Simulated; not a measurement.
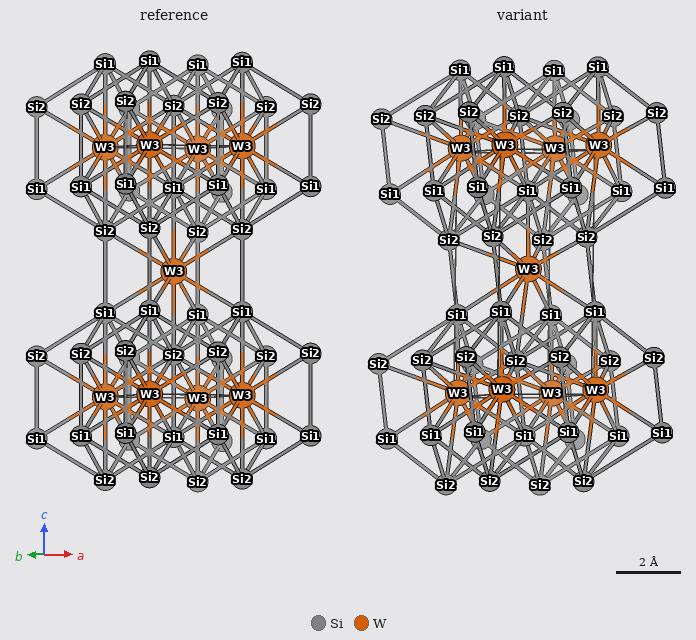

Left: a crystal of Si$_{2}$W (built on the Si2W-type type). Right: the same structure after one change, at the same scale. A ball-and-stick model of the conventional cell (2 times the calculation's cell), seen from a free direction. Lengths and directions refer to the drawn axes.

Theory: DFT r2SCAN, scalar-relativistic, plane waves, PAW. (plane-wave cutoff 500 eV; k-point mesh 14 × 14 × 14; occupations gaussian; smearing width 0.05 eV; no spin polarisation)

What was changed?

Answer. The cell is strained by +1.7 % roughly along a, −1.1 % roughly along [1 3 −1], −2.6 % along [1 −3 −2] (volume −2.0 %) and atoms are displaced by up to 0.27 Å (root mean square over those that move 0.21 Å) relative to the cell: Si2 0.27 Å along [−3 2 −1], W3 0.22 Å along [1 −3 1]. No relaxation follows.

How do the computed properties respond?

Answer. Among the bonded contacts that change: Si–W 2.612 → 2.149 to 2.896 Å, Si–Si 2.629 → 2.468 to 2.967 Å, Si–Si 2.578 → 2.364 Å. The space group (tolerance 0.01 Å) goes from I4/mmm (No. 139) to P1 (No. 1). The energy rises by 548 meV per atom. The pressure goes from 0.0 to 25.5 GPa. The principal stresses (compression positive) are 45.6 GPa along [2 −2 1], 23.3 GPa along [1 −2 −1], 7.7 GPa roughly along [1 1 0]. The largest force is 7.8 eV/Å, on Si2, along [2 −2 1]. The forces mostly point back along the displacements (cosine −0.96). The metal becomes gapped: the gap on the k-mesh opens to 0.09 eV.

Wall times with 3 atoms in the input: r2SCAN fixed-volume relaxation, 26 s; r2SCAN single point, 57 s. They ran on 4 threads of Arm Neoverse V2. Launch command: `dft run input.yaml --threads 4 --pin off --max-ram 7168MiB --backend cpu --events-out ev --progress --plain --runs-dir out`. This isn't a like-for-like benchmark. The hosts were shared with other jobs. The program was a development build.
